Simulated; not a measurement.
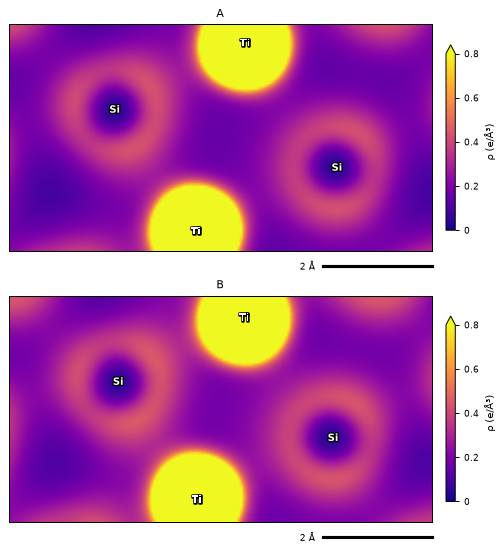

TiSi2. The valence pseudo-density of two cells that differ in size, on the (001) plane of each (indices in the axes of the calculation cell), at one length scale and on one colour scale: A has 14.7 Å³ an atom and B 13.3.

Space group Cmcm; a cell that goes back to a database of computed crystals (as listed there, or changed since), not necessarily the ambient phase.

Level of theory: Kohn-Sham DFT of a periodic cell, LDA, built-in PAW.

Core electrons are frozen (PAW), and the valence fields are smoothed inside the atomic spheres.

**What changes from the larger cell to the smaller?**

From the larger cell to the smaller, one Ti–Si contact goes from 2.69 to 2.61 Å, and the density at its midpoint from 0.28 to 0.32 e/Å³; the pressure goes from −10 to 4.0 GPa.

Time and hardware: of two timed runs behind this (LDA single point; inputs of 6 atoms), the shorter needed 11 s of wall time and the longer 12 s, on one thread of Intel Xeon at 2.3 GHz. The hosts were shared with other jobs. The program was a development build.
